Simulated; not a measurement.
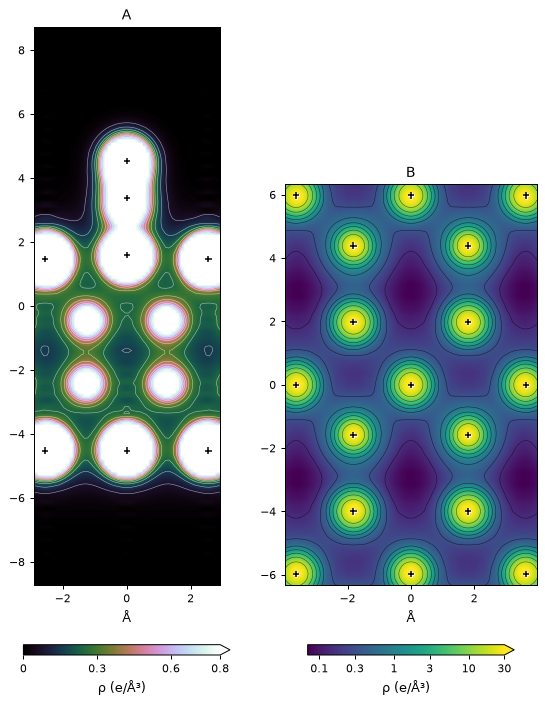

The valence charge density (pseudo) of 2 systems, each on a plane through atoms (crosses mark nuclei in the plane).

Level of theory: DFT LDA, scalar-relativistic, plane waves, PAW.

System 1: Cu$_{16}$CO (slab), the (010) plane of the calculation cell, a cut from vacuum to vacuum. Relaxed with some atoms or directions held in place (force components of up to 0.5 eV/Å remain); computed without spin polarisation.

```yaml
crystal:
  lattice:
    - [5.11238, 0.00000, 0.00000]
    - [2.55619, 4.42745, 0.00000]
    - [0.00000, 0.00000, 24.26136]
  atoms:
    - { symbol: Cu, position: [0.00000, 0.00000, 0.37096] }
    - { symbol: Cu, position: [0.50000, 0.00000, 0.37096] }
    - { symbol: Cu, position: [0.00000, 0.50000, 0.37096] }
    - { symbol: Cu, position: [0.50000, 0.50000, 0.37096] }
    - { symbol: Cu, position: [0.16667, 0.16667, 0.45699] }
    - { symbol: Cu, position: [0.66667, 0.16667, 0.45699] }
    - { symbol: Cu, position: [0.16667, 0.66667, 0.45699] }
    - { symbol: Cu, position: [0.66667, 0.66667, 0.45699] }
    - { symbol: Cu, position: [0.83554, 0.32893, 0.53829] }
    - { symbol: Cu, position: [0.33333, 0.33333, 0.53780] }
    - { symbol: Cu, position: [0.83554, 0.83554, 0.53829] }
    - { symbol: Cu, position: [0.32893, 0.83554, 0.53829] }
    - { symbol: Cu, position: [0.00000, 0.00000, 0.62259] }
    - { symbol: Cu, position: [0.49968, 0.00063, 0.61772] }
    - { symbol: Cu, position: [0.00063, 0.49968, 0.61772] }
    - { symbol: Cu, position: [0.49968, 0.49968, 0.61772] }
    - { symbol: C, position: [0.00000, 0.00000, 0.69693] }
    - { symbol: O, position: [0.00000, 0.00000, 0.74391] }
```

System 2: Fe$_{2}$As, the (010) plane of the conventional cell. Space group P4/nmm; computed pressure about −17 GPa in this cell; spin-polarised.

```
Fe As
1.0
     3.62700    0.00000    0.00000
     0.00000    3.62700    0.00000
     0.00000    0.00000   11.94600
Fe As
8 4
Direct
  0.00000 0.00000 0.00000
  0.00000 0.00000 0.50000
  0.50000 0.50000 0.00000
  0.50000 0.50000 0.50000
  0.00000 0.50000 0.16500
  0.00000 0.50000 0.66500
  0.50000 0.00000 0.33500
  0.50000 0.00000 0.83500
  0.00000 0.50000 0.36750
  0.00000 0.50000 0.86750
  0.50000 0.00000 0.13250
  0.50000 0.00000 0.63250
```

Question: Match each panel to its system.

Answer: Panel A is system 1, Cu$_{16}$CO: the plane holds Cu, C and O. C–O (1.14 Å): ρ at the midpoint is about 4 e/Å³. Panel B is system 2, Fe$_{2}$As: the plane holds Fe and As. Fe–As (2.41 Å): ρ at the midpoint is about 0.46 e/Å³.

Wall-clock times: LDA relaxation (18 atoms), 2 min on 8 threads of Arm Neoverse N1; LDA single point (12 atoms), 6.9 min on 16 threads of Intel Xeon Platinum 8259CL (Skylake/Cascade Lake). Launch command of the longer: `dft run input.yaml --threads 16 --pin off --max-ram 32768MiB --backend cpu --events-out ev --progress --plain --runs-dir out`. The times give a sense of scale, and aren't a controlled comparison. The hosts were shared, so the times are rough. The program was a development build.
